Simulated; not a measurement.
Given this structure:

```yaml
crystal:
  lattice:
    - [5.01764, 0.00000, 0.00000]
    - [-2.50882, 4.34540, 0.00000]
    - [0.00000, 0.00000, 25.05972]
  atoms:
    - { symbol: Ti, position: [0.66667, 0.33333, 0.30346] }
    - { symbol: Ti, position: [0.33333, 0.66667, 0.30346] }
    - { symbol: Ti, position: [0.00000, 0.00000, 0.35826] }
    - { symbol: O, position: [0.39281, 0.00000, 0.36034] }
    - { symbol: O, position: [0.00000, 0.39281, 0.36034] }
    - { symbol: O, position: [0.60719, 0.60719, 0.36034] }
    - { symbol: Ti, position: [0.66667, 0.33333, 0.41680] }
    - { symbol: Ti, position: [0.33333, 0.66667, 0.41680] }
    - { symbol: Ti, position: [0.00000, 0.00000, 0.47350] }
    - { symbol: O, position: [0.39227, 0.00000, 0.47430] }
    - { symbol: O, position: [0.00000, 0.39227, 0.47430] }
    - { symbol: O, position: [0.60773, 0.60773, 0.47430] }
    - { symbol: Ti, position: [0.66667, 0.33333, 0.53219] }
    - { symbol: Ti, position: [0.33333, 0.66667, 0.53219] }
    - { symbol: Ti, position: [0.00000, 0.00000, 0.58634] }
    - { symbol: O, position: [0.39203, 0.00000, 0.58865] }
    - { symbol: O, position: [0.00000, 0.39203, 0.58865] }
    - { symbol: O, position: [0.60797, 0.60797, 0.58865] }
    - { symbol: Ti, position: [0.66667, 0.33333, 0.64824] }
    - { symbol: Ti, position: [0.33333, 0.66667, 0.64824] }
    - { symbol: Ti, position: [0.00000, 0.00000, 0.69477] }
    - { symbol: O, position: [0.37090, 0.00000, 0.69654] }
    - { symbol: O, position: [0.00000, 0.37090, 0.69654] }
    - { symbol: O, position: [0.62910, 0.62910, 0.69654] }
```

What crystal do these data define?

Answer. The solid is TiO. Cell content 12 Ti, 12 O; Z = 12. Counting atoms within bonding range gives coordination numbers of Ti 4 to 11 (mean 8.0) and O 3 to 5 (mean 4.5). Not all metal-metal contacts are counted.

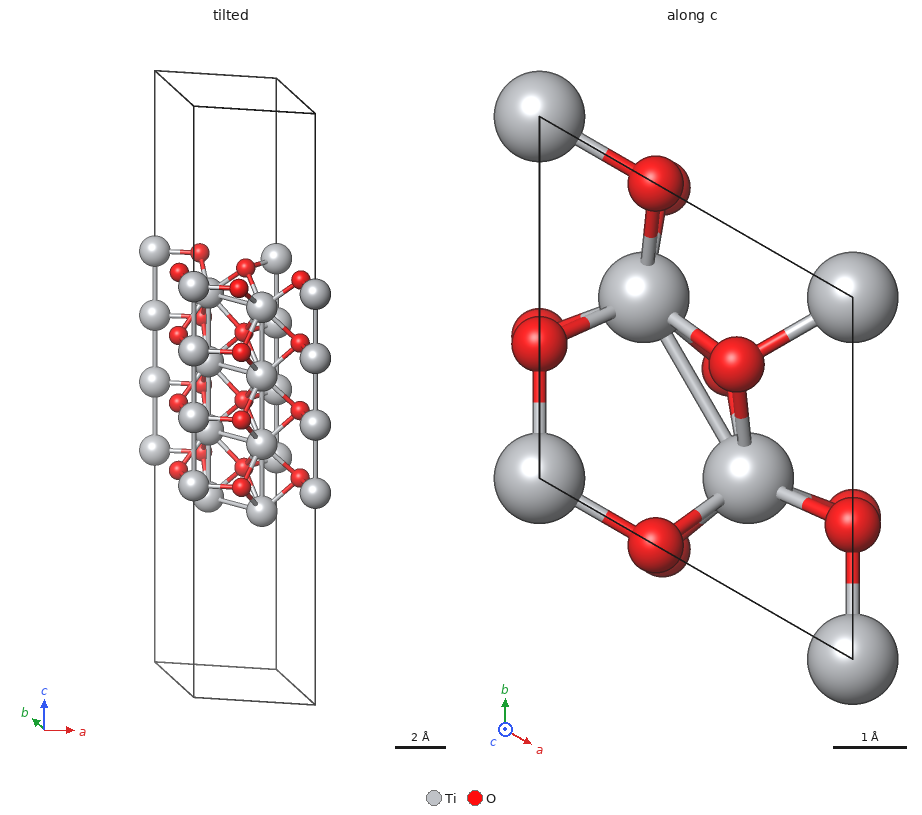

The crystal in a ball-and-stick representation, seen slightly off an axis and along the c axis. The simulation cell is outlined; an atom on or near a face, edge or corner is repeated at each equivalent position.

The structure was taken from a structure listed in the Materials Project, from which, or from its relaxed cell, a slab was cut. The atoms were relaxed in a fixed cell with DFT PBE, scalar-relativistic, plane waves, PAW.

Time and hardware: the PBE relaxation behind this (24 atoms in its input) took 2.6 min (wall time) on 2 threads of Intel Xeon 6975P-C (Granite Rapids), with a peak memory of 1.5 GiB. The command was `dft run input.yaml --threads 2 --pin off --max-ram 5120MiB --backend cpu --events-out ev --progress --plain --runs-dir out`. The host was shared, and the program was a development build.
